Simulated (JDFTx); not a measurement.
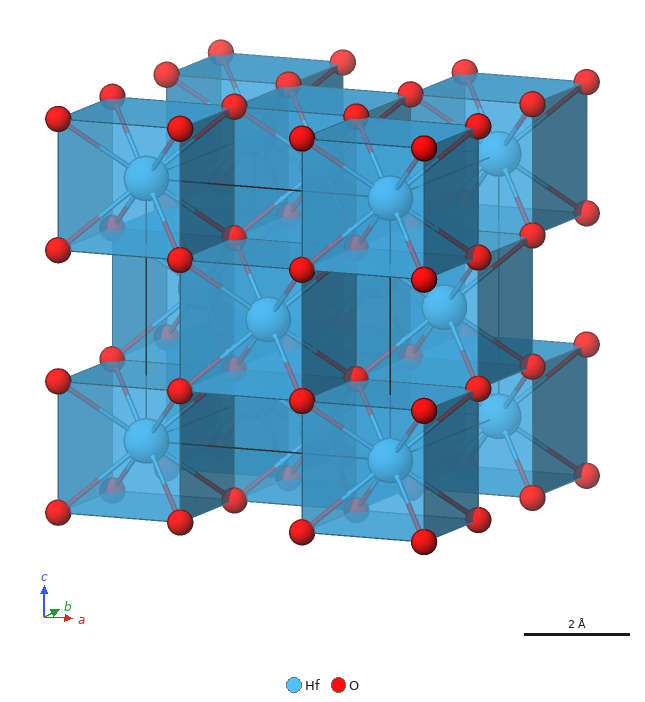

*The structure as given in the input (polyhedral view of the cell 4 times as large as that of the calculation, set on its symmetry axes, seen slightly off an axis; polyhedra are completed across the faces of the cell).*

# Electronic-structure run, with input and output: HfO2

System: HfO2 (3 atoms in the cell).
Method: Kohn-Sham DFT of a periodic cell, PBE, spin-orbit coupling, PseudoDojo-FR-PBE-0.4-standard, no spin polarisation (JDFTx 1.7.0 (patched build)).

The structure derives from an entry of the Crystallography Open Database.

**Input file**
```
lattice \
    0.0000000000     4.8329745637     4.8329745637 \
    4.8329745637     0.0000000000     4.8329745637 \
    4.8329745637     4.8329745637     0.0000000000
coords-type Lattice
ion Hf     0.0000000000     0.0000000000     0.0000000000 1
ion O      0.7500000000     0.7500000000     0.7500000000 1
ion O      0.2500000000     0.2500000000     0.2500000000 1

ion-species pseudo/Hf.upf
ion-species pseudo/O.upf
elec-cutoff 42 336
elec-ex-corr gga-PBE
elec-smearing Fermi 0.0018374661
elec-n-bands 37
spintype spin-orbit
electronic-minimize nIterations 30 energyDiffThreshold 1e-06
davidson-band-ratio 1.3
forces-output-coords Cartesian
include path.kpoints
symmetries none
fix-electron-density run.$VAR

dump-name bands.$VAR
dump End Ecomponents EigStats BandEigs Kpoints Forces
```

**File path.kpoints**
```
kpoint +0.0000000000 +0.0000000000 +0.0000000000 0.020000000000
kpoint +0.0714285714 +0.0000000000 +0.0714285714 0.020000000000
kpoint +0.1428571429 +0.0000000000 +0.1428571429 0.020000000000
kpoint +0.2142857143 +0.0000000000 +0.2142857143 0.020000000000
kpoint +0.2857142857 +0.0000000000 +0.2857142857 0.020000000000
kpoint +0.3571428571 +0.0000000000 +0.3571428571 0.020000000000
kpoint +0.4285714286 +0.0000000000 +0.4285714286 0.020000000000
kpoint +0.5000000000 +0.0000000000 +0.5000000000 0.020000000000
kpoint +0.5000000000 +0.0833333333 +0.5833333333 0.020000000000
kpoint +0.5000000000 +0.1666666667 +0.6666666667 0.020000000000
kpoint +0.5000000000 +0.2500000000 +0.7500000000 0.020000000000
kpoint +0.4375000000 +0.3125000000 +0.7500000000 0.020000000000
kpoint +0.3750000000 +0.3750000000 +0.7500000000 0.020000000000
kpoint +0.3281250000 +0.3281250000 +0.6562500000 0.020000000000
kpoint +0.2812500000 +0.2812500000 +0.5625000000 0.020000000000
kpoint +0.2343750000 +0.2343750000 +0.4687500000 0.020000000000
kpoint +0.1875000000 +0.1875000000 +0.3750000000 0.020000000000
kpoint +0.1406250000 +0.1406250000 +0.2812500000 0.020000000000
kpoint +0.0937500000 +0.0937500000 +0.1875000000 0.020000000000
kpoint +0.0468750000 +0.0468750000 +0.0937500000 0.020000000000
kpoint +0.0000000000 +0.0000000000 +0.0000000000 0.020000000000
kpoint +0.0833333333 +0.0833333333 +0.0833333333 0.020000000000
kpoint +0.1666666667 +0.1666666667 +0.1666666667 0.020000000000
kpoint +0.2500000000 +0.2500000000 +0.2500000000 0.020000000000
kpoint +0.3333333333 +0.3333333333 +0.3333333333 0.020000000000
kpoint +0.4166666667 +0.4166666667 +0.4166666667 0.020000000000
kpoint +0.5000000000 +0.5000000000 +0.5000000000 0.020000000000
kpoint +0.5250000000 +0.4500000000 +0.5250000000 0.020000000000
kpoint +0.5500000000 +0.4000000000 +0.5500000000 0.020000000000
kpoint +0.5750000000 +0.3500000000 +0.5750000000 0.020000000000
kpoint +0.6000000000 +0.3000000000 +0.6000000000 0.020000000000
kpoint +0.6250000000 +0.2500000000 +0.6250000000 0.020000000000
kpoint +0.5625000000 +0.2500000000 +0.6875000000 0.020000000000
kpoint +0.5000000000 +0.2500000000 +0.7500000000 0.020000000000
kpoint +0.5000000000 +0.2916666667 +0.7083333333 0.020000000000
kpoint +0.5000000000 +0.3333333333 +0.6666666667 0.020000000000
kpoint +0.5000000000 +0.3750000000 +0.6250000000 0.020000000000
kpoint +0.5000000000 +0.4166666667 +0.5833333333 0.020000000000
kpoint +0.5000000000 +0.4583333333 +0.5416666667 0.020000000000
kpoint +0.5000000000 +0.5000000000 +0.5000000000 0.020000000000
kpoint +0.4791666667 +0.4791666667 +0.5416666667 0.020000000000
kpoint +0.4583333333 +0.4583333333 +0.5833333333 0.020000000000
kpoint +0.4375000000 +0.4375000000 +0.6250000000 0.020000000000
kpoint +0.4166666667 +0.4166666667 +0.6666666667 0.020000000000
kpoint +0.3958333333 +0.3958333333 +0.7083333333 0.020000000000
kpoint +0.3750000000 +0.3750000000 +0.7500000000 0.020000000000
kpoint +0.6250000000 +0.2500000000 +0.6250000000 0.020000000000
kpoint +0.5833333333 +0.1666666667 +0.5833333333 0.020000000000
kpoint +0.5416666667 +0.0833333333 +0.5416666667 0.020000000000
kpoint +0.5000000000 +0.0000000000 +0.5000000000 0.020000000000
```

Launched with:
```bash
jdftx -c 1 -i bands.in -o bands.out
```

**What the program printed**
```
*************** JDFTx 1.7.0 (patched build) ***************

Input parsed successfully to the following command list (including defaults):
[... the input with its defaults ...]

---------- Initializing the Grid ----------
R =
[            0      4.83297      4.83297  ]
[      4.83297            0      4.83297  ]
[      4.83297      4.83297            0  ]
unit cell volume = 225.774
G =
[  -0.650033   0.650033   0.650033  ]
[   0.650033  -0.650033   0.650033  ]
[   0.650033   0.650033  -0.650033  ]
Minimum fftbox size, Smin = [  60  60  60  ]
Chosen fftbox size, S = [  60  60  60  ]

---------- Initializing tighter grid for wavefunction operations ----------
R =
[            0      4.83297      4.83297  ]
[      4.83297            0      4.83297  ]
[      4.83297      4.83297            0  ]
unit cell volume = 225.774
G =
[  -0.650033   0.650033   0.650033  ]
[   0.650033  -0.650033   0.650033  ]
[   0.650033   0.650033  -0.650033  ]
Minimum fftbox size, Smin = [  40  40  40  ]
Chosen fftbox size, S = [  40  40  40  ]

---------- Exchange Correlation functional ----------
Initalized PBE GGA exchange.
Initalized PBE GGA correlation.

---------- Setting up pseudopotentials ----------
Width of ionic core gaussian charges (only for fluid interactions / plotting) set to 0

Reading pseudopotential file 'pseudo/Hf.upf':
  'Hf' pseudopotential, 'PBE' functional
  Generated using ONCVPSP code by D. R. Hamann
  12 valence electrons, 6 orbitals, 14 projectors, 1001 radial grid points, with lMax = 3
    5S    l: 0   occupation:  2.0   eigenvalue: -2.457174
    5P    l: 1   occupation:  4.0   eigenvalue: -1.226609
    5P    l: 1   occupation:  2.0   eigenvalue: -1.512070
    5D    l: 2   occupation:  1.2   eigenvalue: -0.092552
    5D    l: 2   occupation:  0.8   eigenvalue: -0.109028
    6S    l: 0   occupation:  2.0   eigenvalue: -0.187816
  Core radius for overlap checks: 2.39 bohrs.

Reading pseudopotential file 'pseudo/O.upf':
  'O' pseudopotential, 'PBE' functional
  Generated using ONCVPSP code by D. R. Hamann
  6 valence electrons, 3 orbitals, 8 projectors, 936 radial grid points, with lMax = 2
    2S    l: 0   occupation:  2.0   eigenvalue: -0.880547
    2P    l: 1   occupation:  2.7   eigenvalue: -0.331401
    2P    l: 1   occupation:  1.3   eigenvalue: -0.332744
  Core radius for overlap checks: 1.39 bohrs.

Initialized 2 species with 3 total atoms.

Folded 50 k-points by 1x1x1 to 50 k-points.

---------- Setting up k-points, bands, fillings ----------
No reducable k-points.
Computing the number of bands and number of electrons
Calculating initial fillings.
nElectrons:  24.000000   nBands: 37   nStates: 50

----- Setting up reduced wavefunction bases (one per k-point) -----
average nbasis = 2931.400 , ideal nbasis = 2935.225

---------- Setting up ewald sum ----------
Optimum gaussian width for ewald sums = 2.051618 bohr.
Real space sum over 1331 unit cells with max indices [  5  5  5  ]
Reciprocal space sum over 3375 terms with max indices [  7  7  7  ]

---------- Allocating electronic variables ----------
Reading n from file 'run.n' ... done
Initializing wave functions:  linear combination of atomic orbitals
Note: number of bands (37) exceeds available atomic orbitals (36)

----------- Band structure minimization -------------
Minimization will be done independently for each quantum number.

---- Minimization of quantum number:     0  [ +0.0000000 +0.0000000 +0.0000000 ]  0.020000000 ----
BandDavidson: Iter:   0  Eband: +0.110109972077780
BandDavidson: Iter:   1  Eband: +0.102451850496723  dEband: -7.658122e-03
BandDavidson: Iter:   2  Eband: +0.101190042510877  dEband: -1.261808e-03
BandDavidson: Iter:   3  Eband: +0.100989381536402  dEband: -2.006610e-04
[... 610 lines of inner loops ...]
BandDavidson: Iter:   7  Eband: +0.103928988125687  dEband: -2.006273e-06
BandDavidson: Iter:   8  Eband: +0.103928363610788  dEband: -6.245149e-07
BandDavidson: Converged (dEband<1.000000e-06)
	FillingsUpdate:  mu: +0.528859934  nElectrons: 24.000000

Dumping 'bands.eigStats' ...
	eMin: -1.805993 at state 0 ( [ +0.000000 +0.000000 +0.000000 ] spin 0 )
	HOMO: +0.438489 at state 7 ( [ +0.500000 +0.000000 +0.500000 ] spin 0 )
	mu  : +0.528860
	LUMO: +0.577228 at state 49 ( [ +0.500000 +0.000000 +0.500000 ] spin 0 )
	eMax: +0.959509 at state 6 ( [ +0.428571 +0.000000 +0.428571 ] spin 0 )
	HOMO-LUMO gap: +0.138739
	Optical gap  : +0.138739 at state 7 ( [ +0.500000 +0.000000 +0.500000 ] spin 0 )
Done!
```

**Key numbers**

```json
{"quantity": "outcome", "value": "converged"}
{"quantity": "space group (tolerance 0.01 Å)", "value": "Fm-3m (225)"}
{"quantity": "electrons treated", "value": "24"}
{"quantity": "gap on the band path", "value": "3.78 eV"}
{"quantity": "hardware", "value": "1 thread of Intel Xeon (Sapphire Rapids), 16 GiB of memory available, shared host"}
{"quantity": "wall time", "value": "74 s"}
{"quantity": "peak memory", "value": "0.27 GiB"}
```
